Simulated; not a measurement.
Structure data:

```
Zn Se
1.0
     5.49034    0.00000    0.00000
     0.00000    5.49034    0.00000
     0.00000    0.00000    5.49034
Zn Se
4 4
Direct
  0.00000 0.00000 0.00000
  0.00000 0.50000 0.50000
  0.50000 0.00000 0.50000
  0.50000 0.50000 0.00000
  0.25000 0.25000 0.25000
  0.25000 0.75000 0.75000
  0.75000 0.25000 0.75000
  0.75000 0.75000 0.25000
```

### What would you see if this were drawn?

The structure is one of ZnSe. The atoms follow space group F-43m (No. 216); the Bravais lattice is face-centred cubic. The arrangement is known as zinc blende (sphalerite type). It has 8 atoms to the cell (4 Zn, 4 Se). The polyhedra are ZnSe4 tetrahedra; they share corners. Zn is coordinated by four Se in a tetrahedral arrangement at 2.38 Å. The Se atoms are each bonded to four Zn in a tetrahedral arrangement at 2.38 Å. The bonds build a three-dimensional framework.

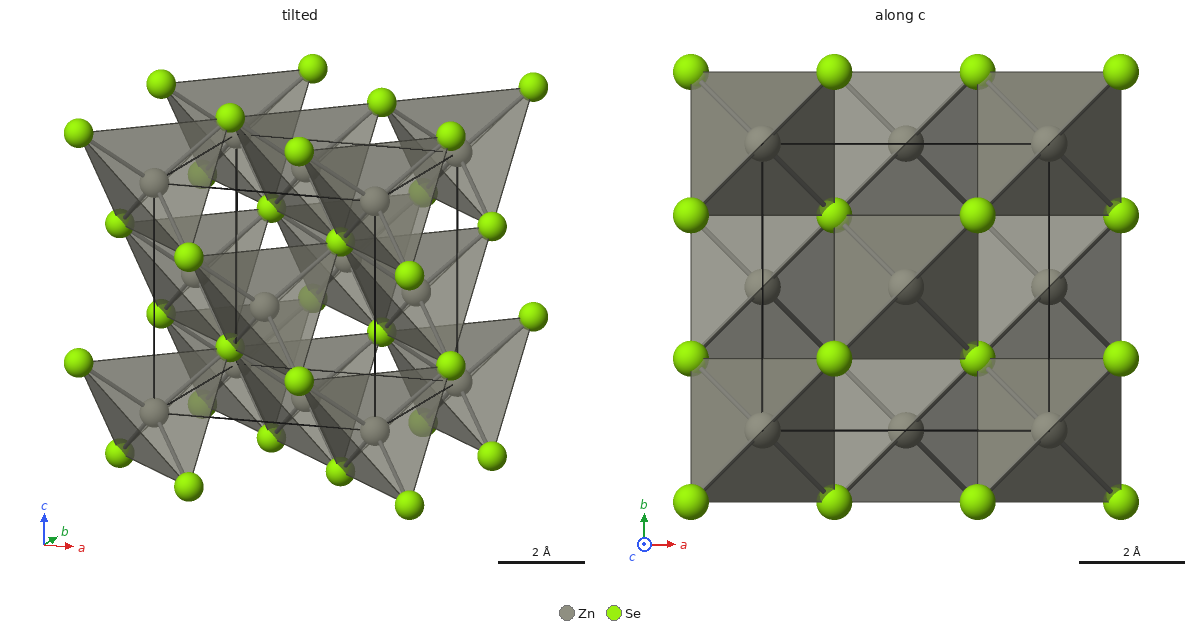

Polyhedral drawing of the structure, looking slightly off an axis and along the c axis. The conventional unit cell is outlined; an atom on or near a face, edge or corner is repeated at each equivalent position. A few atoms beyond the faces are included.

Origin of the cell: a structure as deposited in the Crystallography Open Database. It was relaxed with DFT PBEsol, scalar-relativistic, plane waves, PAW under a constraint or pressure on the cell, so some stress remains.

At this level of theory the cell isn't at rest (compressed, at 6 GPa), so its distances can differ from those at equilibrium, the more so the softer the solid.

Cost: the PBEsol cell relaxation behind this (2 atoms in its input) took 34 s of wall time on one thread of Intel Xeon at 2.5 GHz (Skylake/Cascade Lake), with a peak memory of 0.36 GiB. The command was `dft run input.yaml --threads 1 --pin off --max-ram 3072MiB --backend cpu --events-out ev --progress --plain --runs-dir out`. The host was shared with other jobs. The program was a development build.
